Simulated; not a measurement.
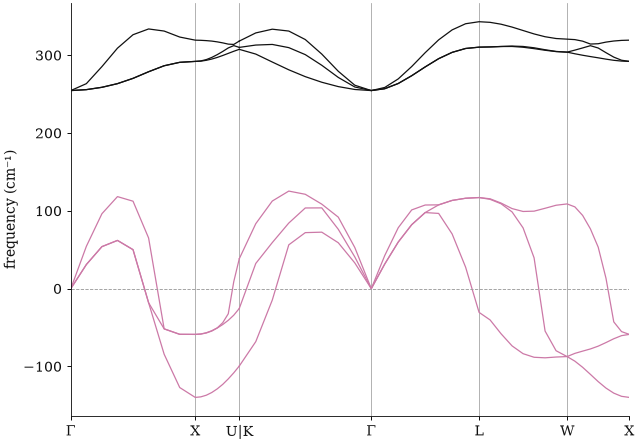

The figure shows the phonon dispersion along Γ–X–U|K–Γ–L–W–X for ZrS, space group Fm-3m (No. 225). Imaginary frequencies are drawn as negative. The three lowest branches are drawn in a second colour.

Structure:
```
CELL_PARAMETERS angstrom
0.00000 2.58507 2.58507
2.58507 0.00000 2.58507
2.58507 2.58507 0.00000
ATOMIC_POSITIONS crystal
Zr 0.00000 0.00000 0.00000
S 0.50000 0.50000 0.50000
```

Calculation: harmonic phonon frequencies at points of high symmetry, interpolated from the force constants of a q mesh with the long-range term in polar insulators, imaginary frequencies are negative; plane waves with PAW datasets, Γ-centred k mesh. Level: LDA, no spin polarisation.

- wave cutoff: 420 eV
- k mesh: 16×16×16
- occupations: Fermi–Dirac
- smearing width: 0.15 eV
- volume relative to the relaxed cell: 1.02
- phonon method: linear response
- q mesh: 4×4×4

This calculation gives: highest frequency on the path 343.1 cm⁻¹, lowest frequency at U 99.5i cm⁻¹ and lowest frequency on the path 139.8i cm⁻¹.

Now the cell is compressed by 3.9 % in volume, to 16.60 Å³/atom. What happens?

The highest frequency on the path rises from 343.1 to 366.3 cm⁻¹ (+6.8 %), the lowest frequency at U hardly changes (99.5i and 100.0i cm⁻¹) and the lowest frequency on the path goes from 139.8i to 141.9i cm⁻¹. The shift of the highest frequency on the path amounts to a Grüneisen parameter of 1.64. Both cells are dynamically unstable.

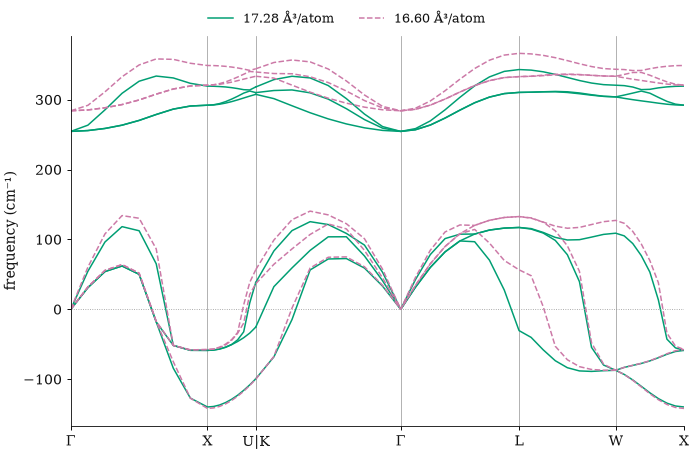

The two results together.

For both, limits of the calculation: metal sensitive to the k mesh; vibrations at or below zero.

Two timed runs behind this (LDA phonon) needed 25 min of wall time each, on 2 threads of Intel Xeon at 2.5 GHz (Skylake/Cascade Lake). Launch command: `dft run input.yaml --threads 2 --pin off --max-ram 6144MiB --backend cpu --events-out ev --progress --plain --runs-dir out`. The hosts were shared with other jobs. The program was a development build.
